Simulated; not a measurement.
The calculation's input:

```
crystal:
  lattice:
    - [3.4073902073, 0.0, 0.0]
    - [-1.7036951037, 2.9508864801, 0.0]
    - [0.0, 0.0, 7.2999247156]
  atoms:
    - { symbol: Te, position: [0.3333333333, 0.6666666667, 0.7523116185] }
    - { symbol: Te, position: [0.3333333333, 0.6666666667, 0.2476883815] }
    - { symbol: Mo, position: [0.0, 0.0, 0.0] }
basis:
  ecutwfc: 420
kpoints:
  mp_grid: { grid: [9, 9, 4] }
hamiltonian:
  xc: pbe
  dispersion: d3bj
scf:
  occupations: { method: gaussian, width: 0.02 }
output:
  forces: true
  stress: true
  eigenvalues: true
  write_density: true
  write_potential: true
  elf: true
  volumetric_format: npy
relax:
  adjacent_minimum: "off"
  f_tol: 0.01
  max_steps: 30
  cell: { stress_tol: 0.1, fix: [volume] }
```

Launched as:

```sh
dft run input.yaml --threads 1 --pin off --max-ram 2560MiB --backend cpu --events-out ev --progress --plain --runs-dir out
```

Below, planes, directions and counts refer to the conventional cell (a = 3.41 Å, b = 3.41 Å, c = 7.29 Å, α = 90.00°, β = 90.00°, γ = 120.00°).

The fields are those of the relaxed geometry.

Space group P-6m2; a structure from a database of computed crystals, not necessarily the ambient phase; changed on purpose from its base cell (volume × 0.91, shape and atoms relaxed); computed pressure about 5 GPa in this cell; computed without spin polarisation.

All numbers below come from DFT PBE+D3(BJ), scalar-relativistic, plane waves, PAW.

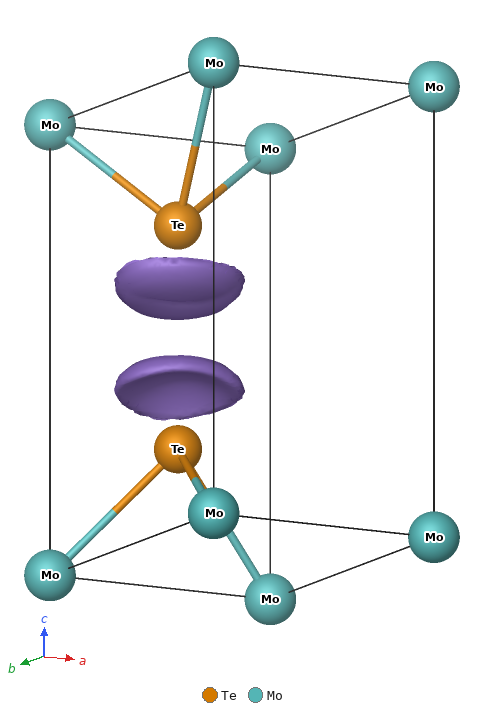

Te2Mo. Isosurface of the ELF at 0.7 (purple), seen at an oblique angle. Only the valence region is drawn (cores and ρ < 0.01 e/Å³ removed). Sticks mark near contacts.

In a PAW calculation such maps are meaningful between the atoms, not at the nuclei.

Describe the localisation domains.

The ELF exceeds this value in two lobes on Te, pointing away from the bonds (lone pairs), counted in one cell of 3 atoms. Regions shared between cells count once. Along the contacts the grid gives the following. Te–Mo (2.69 Å): the ELF is about 0.55 at the midpoint.

The PBE+D3(BJ) fixed-volume relaxation behind this (3 atoms in its input) took 48 s on one thread of Arm Neoverse V2. The host was shared, and the program was a development build.
